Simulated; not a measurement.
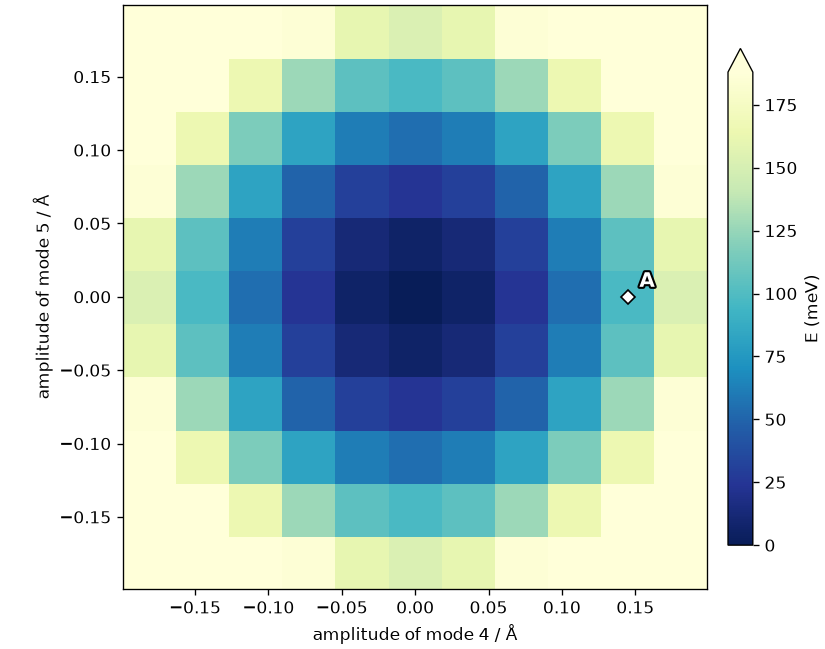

SrCl₂ (Fm-3m, No. 225; 3 atoms in the cell). 
- The energy is mapped over two normal modes frozen in (zone-centre modes of the 3-atom cell of this scan).
- The first coordinate is: amplitude of mode 4 (139 cm⁻¹), largest displacement; the second: amplitude of mode 5 (139 cm⁻¹), largest displacement.
- Nothing is relaxed (the cell and all other modes fixed).
- Grid: 11 × 11 points; 21 points were computed and 100 follow by symmetry.
- Points are written as (first, second).
- Energies are in meV per cell, from the lowest grid point.
- The cutoff or the k-mesh is coarse on purpose, so the values aren't converged.
- Theory: DFT r2SCAN, scalar-relativistic, plane waves, PAW. Settings: cutoff 340 eV, k-mesh 6×6×6, gaussian smearing 0.05 eV, no spin polarisation.

The picture shows one coloured cell a grid point, one colour for all values above the top of the scale, the point A.

Is A at rest? If not, where is it pushed?

A, at (0.145 Å, 0.000 Å), is not a stationary point. The computed force is 1300 meV for each Å towards smaller values of the first coordinate and nearly zero along the second coordinate.

The run behind this (3 atoms in its input) took 3 min of wall time on one thread of Arm Neoverse V2. Launch command: `dft run input.yaml --threads 1 --pin off --max-ram 2048MiB --backend cpu --events-out ev --progress --plain --runs-dir out`. The host was shared, and the program was a development build.
